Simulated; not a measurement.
Input file:

```
crystal:
  lattice:
    - [-6.5678008208, 6.5678008208, 0.0]
    - [-6.5678008208, 0.0, 6.5678008208]
    - [0.0, 6.5678008208, 6.5678008208]
  atoms:
    - { symbol: Na, position: [0.375, 0.875, 0.375] }
    - { symbol: Na, position: [0.875, 0.375, 0.375] }
    - { symbol: Na, position: [0.875, 0.875, 0.875] }
    - { symbol: Na, position: [0.375, 0.375, 0.375] }
    - { symbol: Na, position: [0.375, 0.875, 0.875] }
    - { symbol: Na, position: [0.875, 0.375, 0.875] }
    - { symbol: Na, position: [0.375, 0.375, 0.875] }
    - { symbol: Na, position: [0.625, 0.625, 0.125] }
    - { symbol: Na, position: [0.125, 0.625, 0.125] }
    - { symbol: Na, position: [0.625, 0.125, 0.125] }
    - { symbol: Na, position: [0.625, 0.625, 0.625] }
    - { symbol: Na, position: [0.125, 0.125, 0.125] }
    - { symbol: Na, position: [0.125, 0.625, 0.625] }
    - { symbol: Na, position: [0.625, 0.125, 0.625] }
    - { symbol: Na, position: [0.125, 0.125, 0.625] }
    - { symbol: S, position: [0.0, 0.0, 0.0] }
    - { symbol: S, position: [0.5, 0.0, 0.0] }
    - { symbol: S, position: [0.0, 0.5, 0.0] }
    - { symbol: S, position: [0.0, 0.0, 0.5] }
    - { symbol: S, position: [0.5, 0.5, 0.0] }
    - { symbol: S, position: [0.5, 0.0, 0.5] }
    - { symbol: S, position: [0.0, 0.5, 0.5] }
    - { symbol: S, position: [0.5, 0.5, 0.5] }
basis:
  ecutwfc: 420
kpoints:
  mp_grid: { grid: [4, 4, 4] }
hamiltonian:
  xc: pbe
scf:
  occupations: { method: gaussian, width: 0.05 }
output:
  forces: true
  stress: true
  eigenvalues: true
  write_density: true
  write_potential: true
  elf: true
  volumetric_format: npy
relax:
  adjacent_minimum: "off"
  f_tol: 0.02
  max_steps: 50
```

Launched as:

```sh
dft run input.yaml --threads 4 --pin off --max-ram 9216MiB --backend cpu --events-out ev --progress --plain --runs-dir out
```

The fields are those of the relaxed geometry.

Computed without spin polarisation.

Method: DFT PBE, scalar-relativistic, plane waves, PAW.

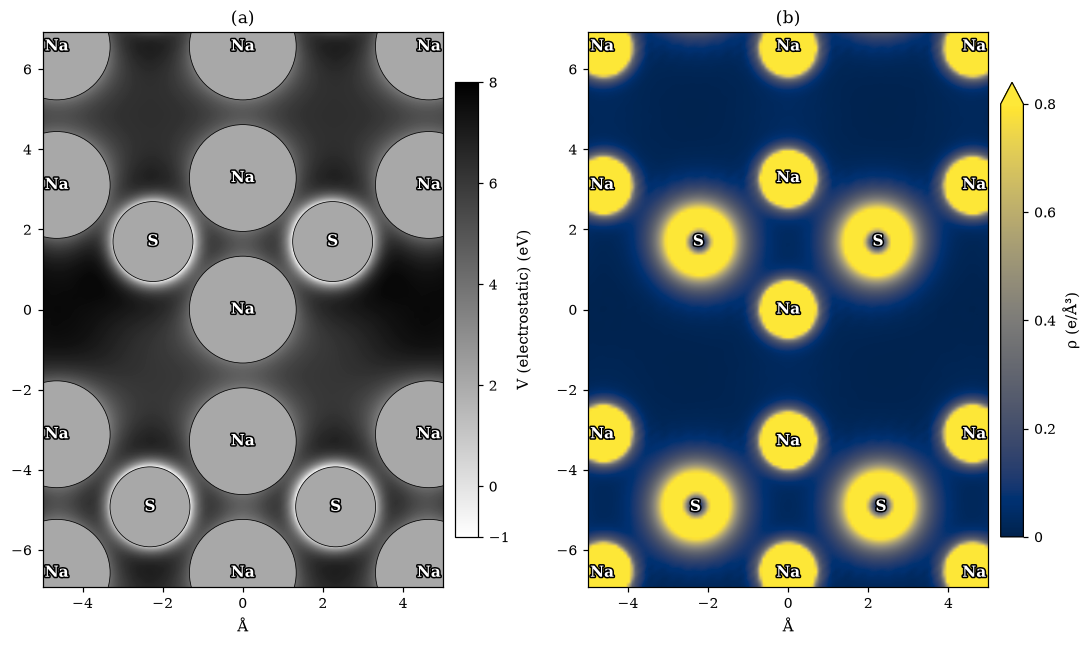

Na₁₅S₈ (cell with a defect). (a) electrostatic potential (local pseudopotential plus Hartree) felt by an electron; (b) valence pseudo-density on the (011̄) plane of the calculation cell. Grey discs cover the atomic cores in the potential map.

The density is the valence pseudo-density of a PAW calculation; it isn't the true density close to the nuclei.

Read the bonding off the picture.

- Atoms in the plane: Na and S.
- Na–S (2.75 Å): ρ is about 0.19 e/Å³ halfway.
- Na–S (2.81 Å): the density is about 0.17 e/Å³ at the midpoint.
- Na–S (2.84 Å): ρ is about 0.17 e/Å³ halfway.
- Na–S (2.95 Å): the density is about 0.14 e/Å³ at the midpoint.
- The density dies away to nearly zero in the voids.
- Outside the cores the potential energy rises away from the atoms and is highest about 1.9 Å from the nearest atoms; its zero is arbitrary.

Does the calculation give a band gap?

It has no gap at the Fermi level at this level of theory.

Cost: the PBE relaxation behind this (23 atoms in its input) took 31 s (wall time) on 4 threads of Intel Xeon 6975P-C (Granite Rapids), with a peak memory of 1.7 GiB. The host was shared, so the time is rough. The program was a development build.
